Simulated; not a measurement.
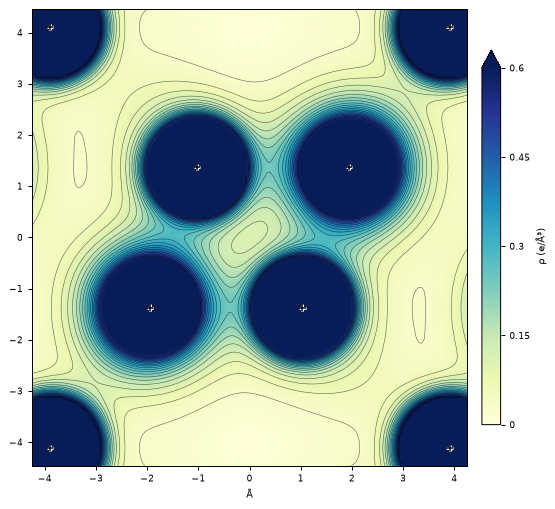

The valence electron density on a plane through atoms (crosses mark nuclei in the plane).

The calculation used an electronic-structure code, DFT PBEsol, scalar-relativistic, plane waves, PAW.

Candidates:
A. SrCd$_{2}$Sb$_{2}$, a = 4.75 Å, b = 4.75 Å, c = 7.81 Å, α = 90.00°, β = 90.00°, γ = 120.00°. Space group P-3m1; changed on purpose from its base cell (equal strain along all axes, cell held, atoms relaxed: +1.0 %).
B. HfRu, a = 3.31 Å, b = 3.31 Å, c = 3.16 Å, α = 90.00°, β = 90.00°, γ = 90.00°. Space group P4/mmm; changed on purpose from its base cell (biaxial strain in the a-b plane, c and atoms relaxed: +3.0 %); computed pressure about −8 GPa in this cell; computed without spin polarisation.
C. TiH$_{2}$, a = 3.45 Å, b = 3.45 Å, c = 4.44 Å, α = 90.00°, β = 90.00°, γ = 90.00°. Space group I4/mmm; changed on purpose from its base cell (strain +0.080 along x and y, +0.040 along z, atoms carried along); computed pressure about −23 GPa in this cell; computed without spin polarisation.

Which system is this?

Answer. Candidate A: SrCd$_{2}$Sb$_{2}$ on the (110) plane of the conventional cell, which holds Sr, Cd and Sb. Cd–Sb (2.89 Å): ρ at the midpoint is about 0.29 e/Å³. Sr–Sb (3.37 Å): ρ at the midpoint is about 0.13 e/Å³.

Wall times: PBEsol single point (3 atoms), 14 s; PBEsol cell relaxation (2 atoms), 99 s; PBEsol relaxation (5 atoms), 2.9 min. They ran on one thread of Arm Neoverse V1. The times give a sense of scale, and aren't a controlled comparison. The hosts were shared, and the program was a development build.
